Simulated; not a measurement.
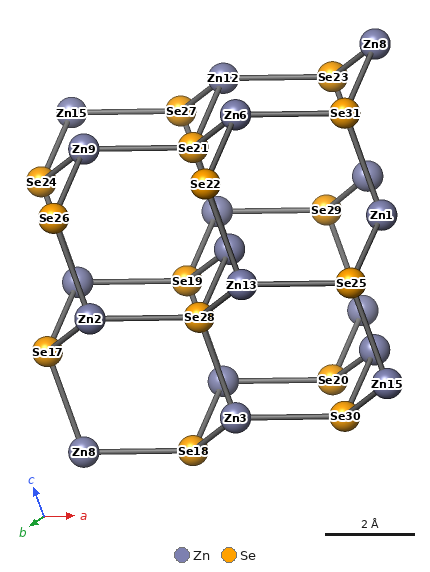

This is the input geometry for a relaxation of a defect cell of composition Zn$_{16}$Se$_{15}$. A ball-and-stick model of the atoms within 5.8 Å of the atom that moves most (axes of the cell of the calculation (origin shifted)), seen from a free direction.

Atoms near the defect were shaken at random by about 0.03 Å in each direction, so part of the fall in energy undoes that.

All numbers below come from DFT PBE, scalar-relativistic, plane waves, PAW.

Input file:
```yaml
crystal:
  lattice:
    - [5.7317610629, -5.7317610629, 5.7317610629]
    - [-5.7317610629, 5.7317610629, 5.7317610629]
    - [-5.7317610629, -5.7317610629, -5.7317610629]
  atoms:
    - { symbol: Zn, position: [0.2489153574, 0.74777624, -0.0040534124], spin: 0.5 }
    - { symbol: Zn, position: [0.5, 0.75, 0.75] }
    - { symbol: Zn, position: [0.75, 0.75, 0.5] }
    - { symbol: Zn, position: [0.003743612, 0.0091763647, 0.9999498649], spin: 0.5 }
    - { symbol: Zn, position: [0.2452342157, -0.0028496174, 0.7422566701], spin: 0.5 }
    - { symbol: Zn, position: [0.0, 0.75, 0.25] }
    - { symbol: Zn, position: [0.75, 0.25, 0.0] }
    - { symbol: Zn, position: [0.5, 0.0, 0.5] }
    - { symbol: Zn, position: [0.75, 0.0, 0.25] }
    - { symbol: Zn, position: [0.0, 0.25, 0.75] }
    - { symbol: Zn, position: [0.5, 0.5, 0.0] }
    - { symbol: Zn, position: [0.25, 0.25, 0.5] }
    - { symbol: Zn, position: [0.75, 0.5, 0.75] }
    - { symbol: Zn, position: [0.499789266, 0.2536107291, 0.2539449753], spin: 0.5 }
    - { symbol: Zn, position: [0.0, 0.5, 0.5] }
    - { symbol: Zn, position: [0.25, 0.5, 0.25] }
    - { symbol: Se, position: [0.5, 0.0, 0.75] }
    - { symbol: Se, position: [0.75, 0.0, 0.5] }
    - { symbol: Se, position: [0.0, 0.25, 0.0] }
    - { symbol: Se, position: [0.25, 0.25, 0.75] }
    - { symbol: Se, position: [0.0, 0.0, 0.25] }
    - { symbol: Se, position: [0.75, 0.5, 0.0] }
    - { symbol: Se, position: [0.5, 0.25, 0.5] }
    - { symbol: Se, position: [0.75, 0.25, 0.25] }
    - { symbol: Se, position: [0.0, 0.5, 0.75] }
    - { symbol: Se, position: [0.5, 0.75, 0.0] }
    - { symbol: Se, position: [0.25, 0.5, 0.5] }
    - { symbol: Se, position: [0.75, 0.75, 0.75] }
    - { symbol: Se, position: [0.5, 0.5, 0.25] }
    - { symbol: Se, position: [0.0, 0.75, 0.5] }
    - { symbol: Se, position: [0.25, 0.75, 0.25] }
  host:
    lattice:
      - [0.0, 2.8658805314, 2.8658805314]
      - [2.8658805314, 0.0, 2.8658805314]
      - [2.8658805314, 2.8658805314, 0.0]
    atoms:
      - { symbol: Zn, position: [0.0, 0.0, 0.0] }
      - { symbol: Se, position: [0.75, 0.75, 0.75] }
basis:
  ecutwfc: 420
  xc_grid: 2
kpoints:
  mp_grid: { grid: [2, 2, 2], shift: [0.5, 0.5, 0.5] }
hamiltonian:
  xc: pbe
scf:
  occupations: { method: gaussian, width: 0.02 }
  lower_state_search: "off"
output:
  forces: true
  stress: false
  eigenvalues: true
  populations: true
  charged_corrections:
    defect_position: [0.25, 0.0, 0.0]
    epsilon: [[10.7895, 0.0, 0.0], [0.0, 10.7895, 0.0], [0.0, 0.0, 10.7895]]
  write_density: true
  write_potential: true
  elf: true
  volumetric_format: npy
magnetization:
  spin_polarized: true
relax:
  adjacent_minimum: "off"
  f_tol: 0.03
  max_steps: 40
```

Command:
```bash
dft run input.yaml --threads 8 --pin off --max-ram 16384MiB --backend cpu --events-out ev --progress --plain --runs-dir out
```

### What does the optimiser find from here?

After 13 accepted moves (14 points after the start) the energy has fallen by 0.671 eV per cell of the calculation. The largest force component goes from 0.53 to 0.02 eV/Å. The line search rejected the trial step at point 13 of the run, counted from 0. The atom that moves furthest is Zn4 (0.79 Å along [1 −1 0]). By element the largest moves are Zn 0.79 Å, Se 0.25 Å. The lattice vectors keep their values. Among the contacts that change: Zn4–Se19 2.403 → 2.845 Å, Zn1–Se26 2.472 → 2.849 Å, Zn1–Se25 2.458 → 2.610 Å, Zn1–Se31 2.511 → 2.610 Å. Among the angles between lasting bonds that change: Se19–Zn4–Se21 110.6° → 90.4°, Se26–Zn1–Se31 108.8° → 90.0°, Zn1–Se31–Zn16 109.1° → 124.5°. The program noted that the starting moments weren't kept.

After the run, drawn alike:

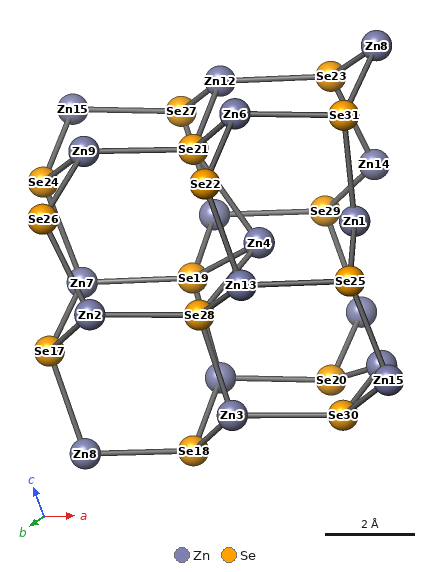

Run time: the PBE relaxation behind this (31 atoms in its input) took 15 min on 8 threads of Arm Neoverse V1, with a peak memory of 6.6 GiB. The machine was shared with other jobs. The program was a development build.
